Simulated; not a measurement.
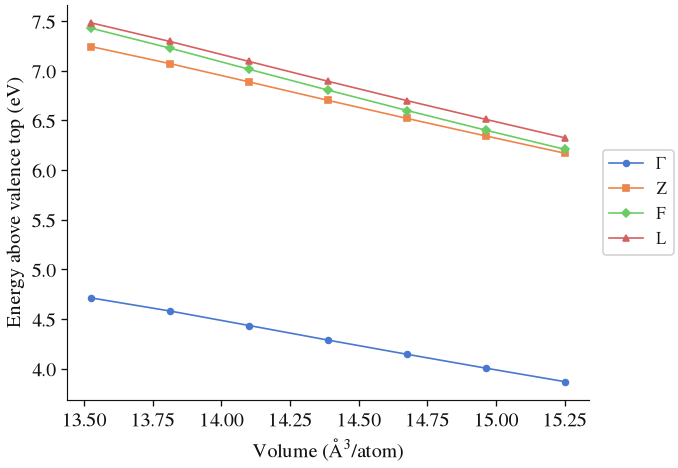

Lowest conduction level at each named k point, counted from the valence-band top at F. In reduced coordinates of the cell that was run, Z is (0.5, 0.5, 0.5), F is (0.5, 0.5, 0) and L is (0.5, 0, 0).

System: InF$_{3}$, space group R-3c, 8 atoms in the primitive cell. The cell is scaled at fixed shape and fractional positions. At 14.39 Å³/atom, a = 5.204 Å, c = 14.723 Å (hexagonal axes). Level of theory: PBE, built-in PAW, no spin polarisation, no spin-orbit coupling, 6×6×6 k mesh, 420 eV cutoff.

How does each level move from 13.53 Å³/atom to 15.25 Å³/atom?

Answer. Γ falls by 0.84 eV, Z falls by 1.07 eV, F falls by 1.22 eV and L falls by 1.16 eV.

Which of these conduction levels is lowest, and does that change?

Answer. The lowest is the one at Γ, over the whole range, so among these points the gap stays indirect.

What are the deformation potentials dE/d ln V?

Answer. Straight lines against ln V have slopes of −7.1 eV at Γ, −9.0 eV at Z, −10.2 eV at F and −9.7 eV at L.

The values:
| volume | Γ (eV) | Z (eV) | F (eV) | L (eV) |
| --- | --- | --- | --- | --- |
| 13.53 Å³/atom | 4.71 | 7.24 | 7.43 | 7.48 |
| 13.81 Å³/atom | 4.58 | 7.07 | 7.23 | 7.29 |
| 14.10 Å³/atom | 4.43 | 6.89 | 7.01 | 7.09 |
| 14.39 Å³/atom | 4.29 | 6.70 | 6.80 | 6.89 |
| 14.68 Å³/atom | 4.14 | 6.52 | 6.60 | 6.70 |
| 14.96 Å³/atom | 4.00 | 6.34 | 6.40 | 6.51 |
| 15.25 Å³/atom | 3.87 | 6.17 | 6.21 | 6.32 |

LDA, GGA and most meta-GGA functionals understate gaps. The cell comes from a database of computed structures, and whether it is the stable form of this composition wasn't checked.

Cost: 7 timed runs behind this (PBE single point; inputs of 8 atoms) took 2.4 to 6.7 s of wall time each (median 6.1 s), on 4 threads of Intel Xeon Platinum 8259CL (Skylake/Cascade Lake). Launch command: `dft run input.yaml --threads 4 --pin off --max-ram 11264MiB --backend cpu --events-out ev --progress --plain --runs-dir out`. The hosts were shared, so the times are rough. The program was a development build.
